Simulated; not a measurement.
What is the Fermi surface of VH$_{2}$ (Fm-3m)?

Input

```yaml
crystal:
  lattice:
    - [0.0, 2.1355, 2.1355]
    - [2.1355, 0.0, 2.1355]
    - [2.1355, 2.1355, 0.0]
  atoms:
    - { symbol: V, position: [0.0, 0.0, 0.0] }
    - { symbol: H, position: [0.25, 0.25, 0.25] }
    - { symbol: H, position: [0.75, 0.75, 0.75] }
basis:
  ecutwfc: 420
kpoints:
  mp_grid: { grid: [16, 16, 16] }
hamiltonian:
  xc: pbe
scf:
  occupations: { method: gaussian, width: 0.05 }
output:
  forces: true
  eigenvalues: true
  eigenstates:
    nscf_kmesh: { grid: [28, 28, 28] }
    top_band: c12
    de_dk: true
    localisation: true
  stress: true
checkpoint:
  write: ck
  compress: false
  write_wavefunctions: false
  write_every: 100000
magnetization:
  noncollinear: true
  spin_orbit: true
```

Launched as:

```sh
dft run input.yaml --threads 1 --pin off --max-ram 3072MiB --backend cpu --events-out ev --progress --plain --runs-dir out
```

The calculation used DFT PBE, spin-orbit coupling, plane waves, PAW; levels and slopes on a dense k mesh at the converged density. Non-magnetic. With an inversion centre and no moment every band is doubly degenerate; a pair is shown and named once. The levels come from a k mesh of 28×28×28 points. The geometry was not relaxed (residual pressure −7 GPa).

Two doubly degenerate bands cross the Fermi level; this is a three-dimensional metal. The density of states at the Fermi level is 1.4 states/eV per primitive cell. The intraband plasma frequency is 4.6 eV in all directions.

Band pair 15/16: a sheet that is open in all directions, neither an electron nor a hole pocket (the band is filled at Γ and L and empty at X and W); mean Fermi speed 3.4 × 10⁵ m/s.
Band pair 17/18: six electron pockets on the Γ–X line (each 0.12 % of the zone); mean Fermi speed 2.9 × 10⁵ m/s.

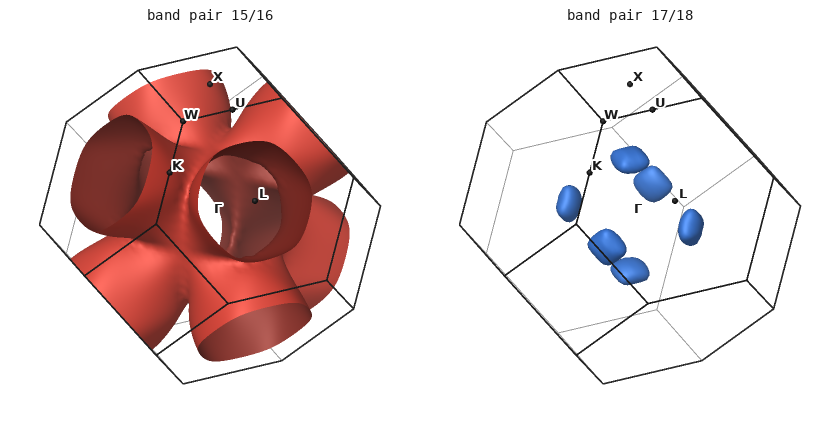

Each panel holds one band. The brighter face of a sheet looks towards empty states.

Necks and pockets thinner than about two mesh steps aren't resolved, so separate pockets may in truth be joined.

The run behind this (3 atoms in its input) needed 18 s on one thread of AMD EPYC 9R45 (Zen 5), with a peak memory of 0.61 GiB. The host was shared with other jobs. The program was a development build.
